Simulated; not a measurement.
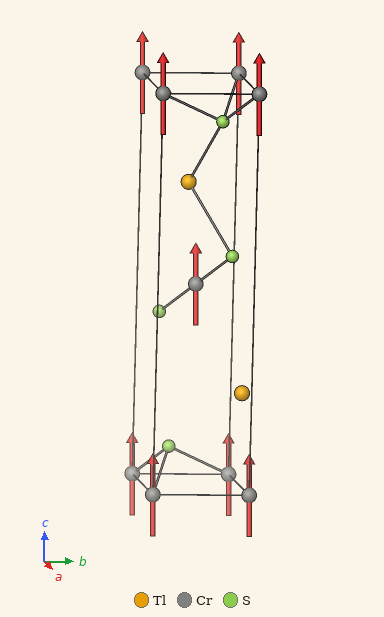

A ball-and-stick rendering, viewed slightly off an axis. The box is the cell (the run's own, in a reduced setting); atoms on or close to its faces, edges and corners are drawn wherever they repeat. Arrows are the site magnetic moments above 0.25 μB (those induced on non-metal atoms are left out); longer means larger, and red and blue are up and down (without spin-orbit coupling the axis itself is arbitrary).

This is the lowest state found for TlCrS₂. Level of theory and settings: unnamed code, DFT, PAW plane waves, PBE, a plane-wave cutoff of 420 eV, k-points about 0.34 Å⁻¹ apart, Gaussian smearing of 0.05 eV, collinear spins.

Question: Which kind of magnetic order is this?

Answer: Ferromagnetic (within this cell). Site moments: 2 Cr +2.7 μB. The net spin moment of the whole cell is 6.0 μB, including what lies between the atoms and on sites without an arrow.

Shown is a structure as deposited in the Crystallography Open Database, scaled to 103.1 % of the listed volume, as it stood before any relaxation. It was run through an electronic-structure code as a DFT input.

Run time: the run behind this (8 atoms in its input) needed 3.6 min on one thread (processor not recorded). The program was a development build.
